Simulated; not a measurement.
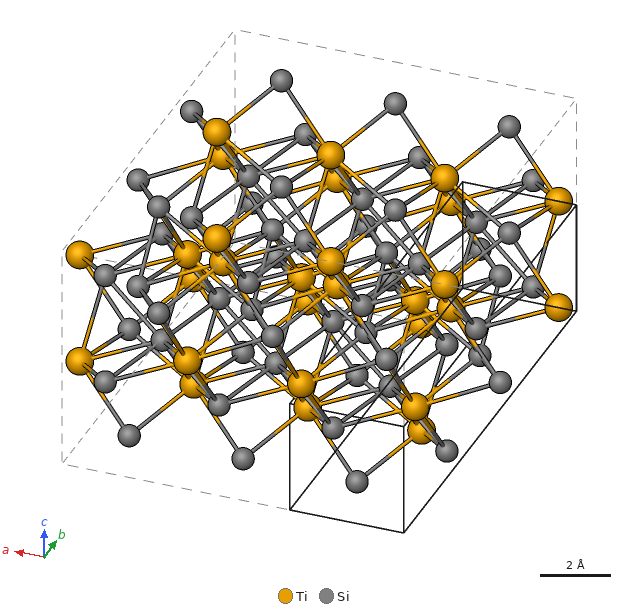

Structure drawing (ball-and-stick), viewed from a general direction. A 3×1×2 array of cells is drawn; the conventional unit cell has the solid edges. Cell: a = 3.548 Å, b = 13.558 Å, c = 3.579 Å, α = 90.00°, β = 90.00°, γ = 90.00°.

State composition, symmetry and coordination.

Formula: TiSi2. It is base-centred orthorhombic, space group Cmcm (No. 63). There are 12 atoms in the cell: 4 Ti, 8 Si. Counting atoms within bonding range gives coordination numbers of Ti 10 and Si 8. Some metal-metal contacts may not be counted.

The structure comes from a structure listed in the Materials Project. A relaxation with DFT PBE, scalar-relativistic, plane waves, PAW gave the geometry drawn.

The PBE cell relaxation behind this (6 atoms in its input) needed 1.7 min of wall time on one thread of Intel Xeon 6975P-C (Granite Rapids), with a peak memory of 0.78 GiB. The host was shared with other jobs. The program was a development build.
